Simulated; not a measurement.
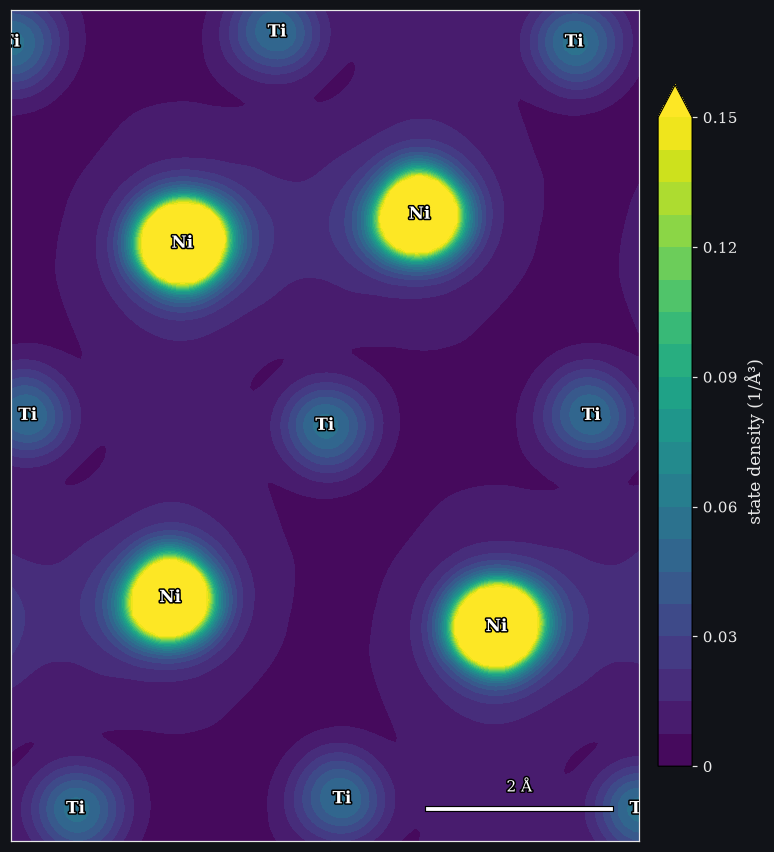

Figure. TiNi. Density of the Kohn–Sham states from −5.2 to −2.6 eV about the Fermi level (the middle third of the occupied valence band), scaled to one electron a cell: a map on the (111) plane of the conventional cell.

Space group Pmma; the calculation finds a residual pressure of about 4 GPa at this fixed cell; computed without spin polarisation. The cell comes from a database of computed structures, not from a measurement.

The calculation used DFT PBE, scalar-relativistic, plane waves, PAW.

The plotted fields are those of the smooth pseudo-waves, so they aren't physical inside the PAW spheres.

Input

```
crystal:
  lattice:
    - [4.08604235, 0.0, 0.0]
    - [0.0, 2.85620424, 0.0]
    - [0.0, 0.0, 4.58675763]
  atoms:
    - { symbol: Ti, position: [0.25, 0.5, 0.72559194] }
    - { symbol: Ti, position: [0.75, 0.5, 0.27440806] }
    - { symbol: Ni, position: [0.25, 0.0, 0.17902559] }
    - { symbol: Ni, position: [0.75, 0.0, 0.82097441] }
basis:
  ecutwfc: 500
  fft_grid_basis: typed
kpoints:
  mp_grid: { grid: [8, 12, 8] }
hamiltonian:
  xc: pbe
scf:
  occupations: { method: gaussian, width: 0.05 }
  n_extra_bands: 6
output:
  forces: true
  stress: false
  eigenvalues: true
  bader: false
  write_density: false
  volumetric_format: npy
  band_densities:
    - { e_range: [-0.25, 0.25] }
    - { e_range: [-1.2, 0.0] }
    - { e_range: [-7.75, -5.15] }
    - { e_range: [-5.15, -2.58] }
  dos:
    e_range: [-30, 8]
    de: 0.02
    method: { smearing: { sigma: 0.03, scheme: gaussian } }
    projected: { site_lists: { Ni: [Ni], Ti: [Ti] } }
checkpoint:
  read: start.run
  write: ck
  compress: false
  write_wavefunctions: false
  write_every: 100000
```

Command:

```sh
dft run input.yaml --threads 1 --pin off --max-ram 2560MiB --backend cpu --events-out ev --progress --plain --runs-dir out
```

The picture shows the conventional cell (a = 4.09 Å, b = 2.86 Å, c = 4.59 Å, α = 90.00°, β = 90.00°, γ = 90.00°).

Which atoms and orbitals make up these states?

Löwdin projections on the PAW files' atomic orbitals give Ni 3d (65 %), Ti 3d (20 %) and Ni 4s (10 %).
In space (atomic cells sized by Bader volumes) the density divides as Ni about 80 % and Ti about 20 %.

Cost: of two timed runs behind this (inputs of 4 atoms), the shorter took 18 s of wall time and the longer 53 s, on one thread of Arm Neoverse V2. The hosts were shared, and the program was a development build.
